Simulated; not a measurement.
Run report: GdTiGe, density-of-states calculation (part 2 of 2)

Continued. System: GdTiGe (P4/nmm, 6 atoms in the cell). Method: DFT HSE06 form with exact-exchange fraction 0.3, scalar-relativistic, plane waves, PAW, spin-polarised; cutoff 420 eV, 4×4×4 k-mesh, Gaussian smearing of 0.05 eV, collinear spins. The structure derives from an entry of the Crystallography Open Database.

```
hybrid outer 3: dexx = +1.696e-7 eV, tail = 1.72e-9 eV, Δε = 7.79e-4 eV (about 6.19e-5 eV left of the loop's levels), ΔF = 1.02e-3 eV/Å (tail 1.74e-4)
this state was not tested for a lower state beside it, because the functional holds exact exchange (a hybrid, or Hartree-Fock), whose exchange loop this test does not read (fock_operator); the stability check (scf.self_checks: high) cannot read this state: a pseudopotential is PAW: the check reads norm-conserving sets alone
hybrid SCF converged: 3 outer / 37 inner (+0 warm-up), last move |dexx| = 1.70e-7 eV, tail = 1.72e-9 eV
Magnetization: 13.0290 μB (50.5145 up, 37.4855 down)
Absolute magnetization: 17.8063 μB (∫|ρ↑−ρ↓|, with the PAW one-centre terms)
Spin contamination: 2.1245 ħ² per cell (⟨S²⟩ above its minimum at these occupations)
Per-site moments (μB) at R_I (Å): [(7.249861151382953, 1.2391159722578737), (7.2498611513829525, 1.2391159722578737), (-0.8850274600917101, 1.1257572640507214), (-0.8850274600917097, 1.1257572640507214), (-0.027112034861513833, 1.1257572640507214), (-0.02711203486151482, 1.1257572640507214)]
Free energy (F): -32265.678625 eV
Frozen-core exchange: fock
Harris-Foulkes:  -32265.678625 eV  (|F-HF|=7.28e-12)
Internal energy: -32265.675030 eV  (E = F + TS)
E sigma→0 (E₀):  -32265.676827 eV
Entropy (-TS):   -0.003595 eV (-0.599 meV/atom)
Fermi energy:    12.918318 eV
--- Per-component energies (eV) ---
  E_band       = -750.306453
  E_kinetic    = 1572.740875
  E_local      = -9975.134814  (includes V_loc(G=0)·N_el)
  E_nonlocal   = 1420.609392
  E_hartree    = 4266.441095
  E_xc         = -622.510971
  E_vxc        = -668.510612  (∫ρ·V_xc dr)
  E_exx        = -365.779891  (= α·E_x^exact, valence–valence)
  E_paw        = -18864.183575  (= ΣΔE_a)
  E_vpaw       = -901.334419  (= ΣTr[D̂ρ^β])
  E_aug_tail   = 0.000842  (compensation charges beyond the density's cutoff)
  E_ewald      = -9697.599786
  E_core_change = -0.258199  (= ΣΔE_core)
  E_smearing   = -0.003595  (= −TS)
  E_closure    = 0.000000  (closes the sum)
  Σ components = -32265.678625   (vs F -32265.678625, Δ=0.00e0)
--- Forces (eV/Å), atoms counted from 1 ---
  atom   1  Gd     0.00000000     0.00000000    -0.15832502
  atom   2  Gd    -0.00000000     0.00000000     0.15832502
  atom   3  Ti     0.00000000     0.00000000     0.00000000
  atom   4  Ti    -0.00000000     0.00000000    -0.00000000
  atom   5  Ge     0.00000000     0.00000000    -0.02510958
  atom   6  Ge    -0.00000000     0.00000000     0.02510958
  max |Σ_I F_I| component: 2.08e-17 eV/Å
--- Stress (GPa, compression-positive) ---
       -0.048056      -0.000000       0.000000
       -0.000000      -0.048056      -0.000000
        0.000000      -0.000000       2.011290
  P = ⅓ Tr σ = 0.6384 GPa (6.384 kbar)
--- Band table (eV; the first three rows and the last of 36) ---
  k-point 0 ↑: bands = ["-48.9293", "-48.8338", "-35.6745", "-35.6374", "-23.2848", "-23.2675", "-23.2675", "-23.1651", "-22.9242", "-22.9242", "-14.3585", "-14.3575", "-14.3571", "-14.3555", "-14.3555", "-14.3550", "-14.3550", "-14.3550", "-14.3537", "-14.3478", "-11.6877", "-11.6349", "-11.6349", "-11.4916", "-11.4916", "-11.4735", "2.1790", "3.3662", "4.8343", "4.8444", "4.8444", "4.8558", "4.8558", "4.8560", "4.8852", "4.8887", "4.8939", "4.9023", "4.9023", "4.9029", "4.9029", "4.9121", "8.0439", "10.1688", "11.1788", "11.1788", "11.5461", "11.6541", "12.7993", "12.7993", "13.4085", "13.9174", "14.1022", "14.9333", "14.9333", "15.7796", "15.9844", "16.4895", "16.9000", "16.9000", "17.0247", "17.3280", "17.3280", "17.5778", "17.8630", "19.3566", "19.3566", "19.3567", "19.8214", "20.7755", "21.2449", "21.9374"]
  k-point 1 ↑: bands = ["-48.9293", "-48.8338", "-35.6746", "-35.6373", "-23.2849", "-23.2675", "-23.2675", "-23.1651", "-22.9242", "-22.9242", "-14.3585", "-14.3575", "-14.3572", "-14.3564", "-14.3564", "-14.3550", "-14.3541", "-14.3541", "-14.3540", "-14.3477", "-11.6851", "-11.6356", "-11.6356", "-11.4909", "-11.4909", "-11.4767", "2.3294", "3.1802", "4.8353", "4.8441", "4.8441", "4.8554", "4.8554", "4.8562", "4.8839", "4.8900", "4.8985", "4.9018", "4.9018", "4.9038", "4.9038", "4.9118", "8.1569", "9.6676", "11.2470", "11.2470", "11.6619", "11.8542", "12.6549", "12.6549", "13.5394", "14.0421", "14.1263", "15.0416", "15.0416", "15.8613", "15.8935", "16.5545", "16.5545", "17.0028", "17.1455", "17.5778", "17.6193", "17.6193", "17.9942", "19.0535", "19.3566", "19.7551", "19.7551", "20.4284", "21.4871", "21.4871"]
  k-point 2 ↑: bands = ["-48.9293", "-48.8338", "-35.6747", "-35.6372", "-23.2849", "-23.2675", "-23.2675", "-23.1651", "-22.9242", "-22.9242", "-14.3584", "-14.3574", "-14.3572", "-14.3569", "-14.3569", "-14.3551", "-14.3543", "-14.3536", "-14.3536", "-14.3475", "-11.6823", "-11.6363", "-11.6363", "-11.4902", "-11.4902", "-11.4800", "2.6307", "2.8435", "4.8363", "4.8439", "4.8439", "4.8551", "4.8551", "4.8564", "4.8826", "4.8905", "4.9017", "4.9017", "4.9026", "4.9045", "4.9045", "4.9116", "8.4144", "9.0845", "11.3284", "11.3284", "11.8137", "12.1372", "12.5020", "12.5020", "13.1852", "14.1519", "14.3892", "15.1937", "15.1937", "15.7543", "16.2238", "16.2238", "16.5703", "17.2488", "17.5234", "17.5770", "17.7506", "17.9371", "17.9371", "18.4126", "19.3567", "19.8924", "20.1020", "20.1020", "21.0926", "21.0926"]
  k-point 17 ↓: bands = ["-49.8781", "-49.8781", "-32.0949", "-32.0949", "-24.5752", "-24.5752", "-24.2246", "-24.2246", "-24.0350", "-24.0350", "-14.3647", "-14.3647", "-14.3625", "-14.3625", "-14.3604", "-14.3604", "-14.3594", "-14.3594", "-14.3474", "-14.3474", "-9.1191", "-9.1191", "-8.8771", "-8.8771", "-8.8117", "-8.8117", "3.8758", "3.8758", "8.7050", "8.7050", "10.4748", "10.4748", "10.9420", "10.9420", "11.7089", "11.7089", "11.8266", "11.8266", "14.4716", "14.4716", "15.4832", "15.4832", "15.8769", "15.8769", "16.5430", "16.5430", "17.8393", "17.8393", "17.9010", "17.9010", "18.1051", "18.1051", "18.2188", "18.2188", "18.2380", "18.2380", "18.2457", "18.2457", "18.3163", "18.3163", "19.0587", "19.0587", "19.7572", "19.7572", "19.8815", "19.8815", "20.4684", "20.4684", "20.7622", "20.7622", "21.5271", "21.5271"]
--- Löwdin populations: 6 sites ---
  site symbol       q [e]    m [muB]
     0     Gd     17.7021     7.6965
     1     Gd     17.7021     7.6965
     2     Ti     11.3319    -1.1524
     3     Ti     11.3319    -1.1524
     4     Ge     14.7583    -0.0266
     5     Ge     14.7583    -0.0266
  spilling = 0.004719 (of n_electrons = 88.000000)
--- Occupation matrices: 2 shells (Löwdin-built; ε = 2.00e-2, provisional) ---
  Gd0 f_4F: site group C4v (4mm)
  Gd0 f_4F up     Tr n = 6.9951  λ = 0.999 0.999 0.999 0.999 0.999 0.999 0.999  [7× z3 0.14 E(0.57)]
  Gd0 f_4F dn     Tr n = 0.0211  λ = 0.001 0.002 0.002 0.004 0.004 0.004 0.004  [7× z3 0.14 E(0.57)]
  Gd1 f_4F: site group C4v (4mm)
  Gd1 f_4F up     Tr n = 6.9951  λ = 0.999 0.999 0.999 0.999 0.999 0.999 0.999  [7× z3 0.14 E(0.57)]
  Gd1 f_4F dn     Tr n = 0.0211  λ = 0.001 0.002 0.002 0.004 0.004 0.004 0.004  [7× z3 0.14 E(0.57)]
  Tr n, λ and their labels are of the run-group-symmetrised matrices; stabiliser: 16 of 32 elements of G0×{1,Θ} (closed), max defect 4.1e-15 at τ = 4.2e-3
```

### File populations.tsv
```
# site	symbol	l	j	q_up	q_dn
# orbitals = lowdin
# n_electrons = 88.000000
# spilling = 0.004719
# projection_atom_Gd: [Kr 4d10] 4f7 5s2 5p6 5d1 6s2
0	Gd	0_5S	-	0.982073	0.984624
0	Gd	0_6S	-	0.279072	0.231952
0	Gd	1_5P	-	2.991884	2.980943
0	Gd	2_5D	-	1.451166	0.784180
0	Gd	3_4F	-	6.995120	0.021135
1	Gd	0_5S	-	0.982073	0.984624
1	Gd	0_6S	-	0.279072	0.231952
1	Gd	1_5P	-	2.991884	2.980943
1	Gd	2_5D	-	1.451166	0.784180
1	Gd	3_4F	-	6.995120	0.021135
2	Ti	0_3S	-	0.953069	0.952578
2	Ti	0_4S	-	0.306213	0.328877
2	Ti	1_3P	-	2.993821	2.995367
2	Ti	2_3D	-	0.836679	1.965344
3	Ti	0_3S	-	0.953069	0.952578
3	Ti	0_4S	-	0.306213	0.328877
3	Ti	1_3P	-	2.993821	2.995367
3	Ti	2_3D	-	0.836679	1.965344
4	Ge	0_4S	-	0.667176	0.676615
4	Ge	1_4P	-	1.700441	1.717600
4	Ge	2_3D	-	4.998248	4.998206
5	Ge	0_4S	-	0.667176	0.676615
5	Ge	1_4P	-	1.700441	1.717600
5	Ge	2_3D	-	4.998248	4.998206
```

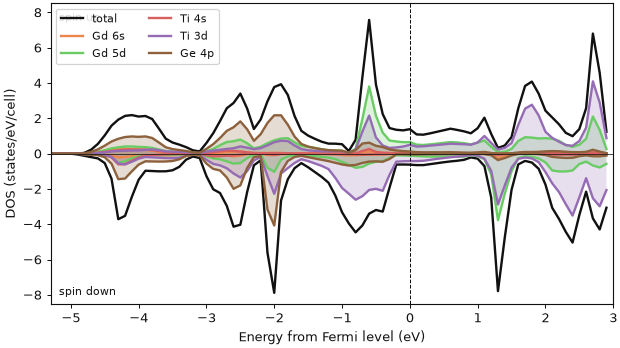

Density of states (projected on Löwdin-orthogonalised atomic shells), with energies from the Fermi level. There are states at the Fermi level: a metal at this level of theory.

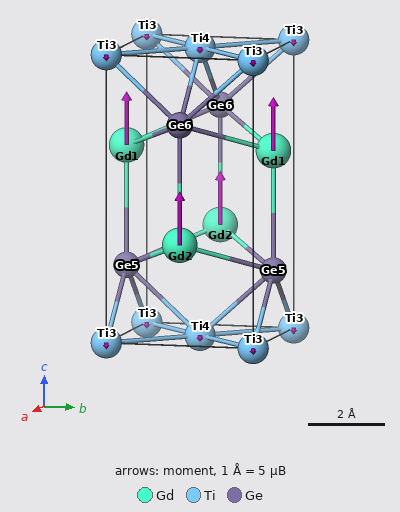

Magnetic moments of the sites as pink arrows (ball-and-stick view of the cell of the calculation, seen slightly off an axis; atoms are numbered from 1 in the order of the input); small moments hardly show. The run is collinear, so the axis drawn is arbitrary. Site moments: Gd1, Gd2 (7.25 μB); Ti3, Ti4 (−0.89 μB). They are counted near the atoms and needn't add up to the moment of the cell.

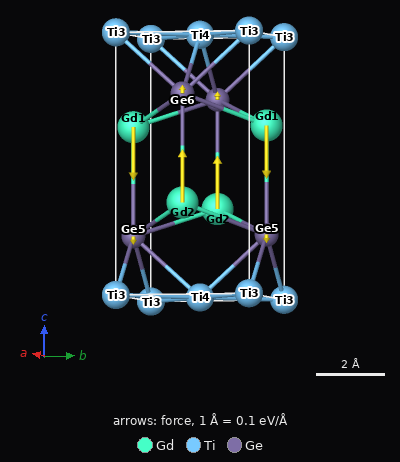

Forces on the atoms as yellow arrows (ball-and-stick view of the cell of the calculation, seen at an oblique angle; atoms are numbered from 1 in the order of the input). The largest act on Gd1, Gd2 (0.16 eV/Å). The geometry is not a stationary point of this energy.

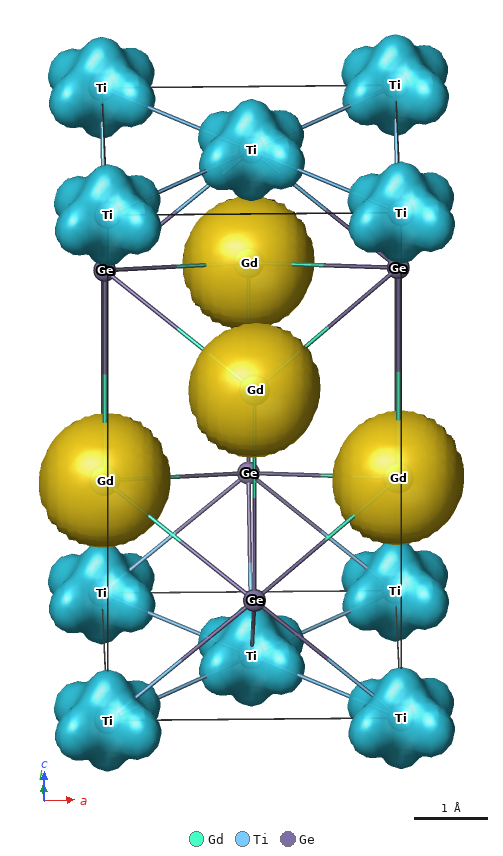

Isosurfaces of the magnetisation density (up minus down) at +0.2 (yellow) and −0.2 e/Å³ (cyan), seen at an oblique angle. Sticks mark near contacts. The outline is the cell set on symmetry axes of the magnetic structure. The cell of the calculation (6 atoms) carries 13.0 μB net. The fields are those of the smooth PAW valence density.

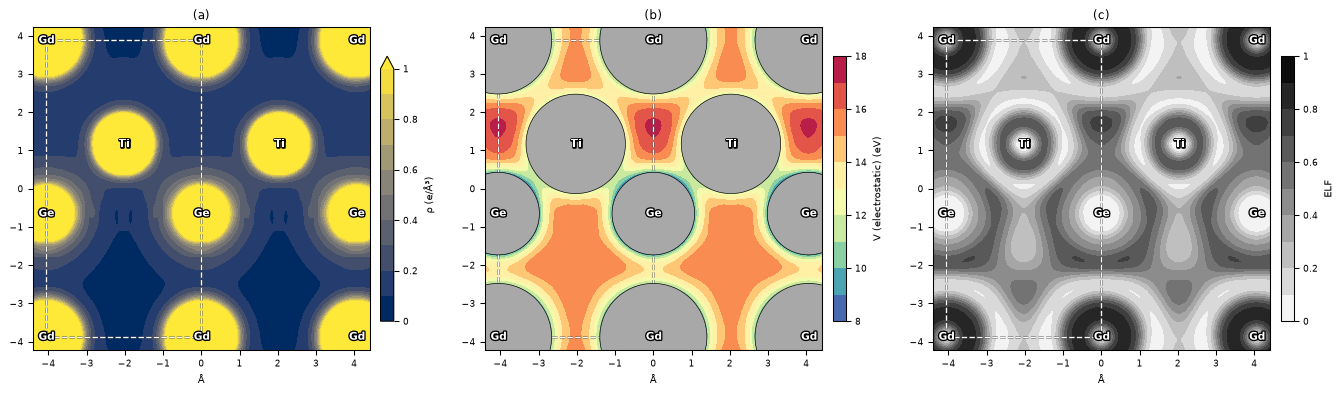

(a) valence pseudo-density; (b) electrostatic potential energy of an electron; (c) electron localisation function on the (100) plane of the conventional cell of the magnetic structure. Grey discs, where drawn, cover atomic cores. Ti–Ge (2.73 Å): the density is about 0.28 e/Å³ at the midpoint; the ELF is about 0.45 at the midpoint (no localised pair between them). Gd–Ge (3.23 Å): ρ is about 0.15 e/Å³ halfway; the ELF peaks at about 0.70 in the valence shell of Ge, 1.3 Å from its nucleus, and drops to about 0.10 between the two atoms; no shared electron pair. Away from the nuclei the density in this plane falls to 0.07 e/Å³ at its lowest.  The strong features right at Gd and Ti lie inside the PAW spheres (semicore, d or f shells) and say nothing about bonding. Outside the cores the potential energy rises away from the atoms and is highest about 2.1 Å from the nearest atoms; outside the discs it spans about 9 eV, and its zero is arbitrary.

The run was set up as follows.

### Input file
```yaml
crystal:
  lattice:
    - [4.0609742921, 0.0, 0.0]
    - [0.0, 4.0609742921, 0.0]
    - [0.0, 0.0, 7.755565314]
  atoms:
    - { symbol: Gd, position: [0.5, 0.0, 0.6511653018], spin: 7.96 }
    - { symbol: Gd, position: [0.0, 0.5, 0.3488346982], spin: 7.96 }
    - { symbol: Ti, position: [0.0, 0.0, 0.0] }
    - { symbol: Ti, position: [0.5, 0.5, 0.0] }
    - { symbol: Ge, position: [0.5, 0.0, 0.235121587] }
    - { symbol: Ge, position: [0.0, 0.5, 0.764878413] }
basis:
  ecutwfc: 420
  ecutrho_ratio: 4
kpoints:
  mp_grid: { grid: [4, 4, 4] }
hamiltonian:
  xc: { preset: hse06, exx: { coeff: 0.3, omega: 0.20787 } }
scf:
  occupations: { method: gaussian, width: 0.05 }
  n_extra_bands: 28
output:
  forces: true
  stress: true
  eigenvalues: true
  populations: true
  hubbard: { sites: [{ species: Gd, l: f }] }
  dos: { projected: true, de: 0.02 }
  write_density: true
  write_potential: true
  elf: true
  volumetric_format: npy
magnetization:
  spin_polarized: true
checkpoint:
  read: start.run
  write: ck
  compress: false
  write_wavefunctions: false
  write_every: 100000
```

Command:
```bash
dft run input.yaml --threads 8 --pin off --max-ram 12288MiB --backend cpu --events-out ev --progress --plain --runs-dir out
```

### Summary

| quantity | value |
| --- | --- |
| outcome | converged |
| space group (tolerance 0.01 Å) | P4/nmm (129) |
| electrons treated | 88 |
| free energy | −32265.6786 eV |
| Fermi energy | 12.918 eV |
| gap on the k-point mesh | none (metallic) |
| net moment of the cell | 13.03 μB |
| integrated absolute moment | 17.81 μB |
| pressure | 0.64 GPa |
| largest force (length of the vector) | 0.158 eV/Å |
| hardware | 8 threads of Intel Xeon @ 2.50GHz (Skylake/Cascade Lake), 189 GiB of memory available, shared host |
| wall time | 3.5 min (CPU time 22 min) |
| peak memory | 3.9 GiB |

### Notes

Warnings of the run: the state was not tested for a lower one; the exchange loop's threshold is looser than advised for the stress; the SCF threshold is looser than advised for the printed stress.
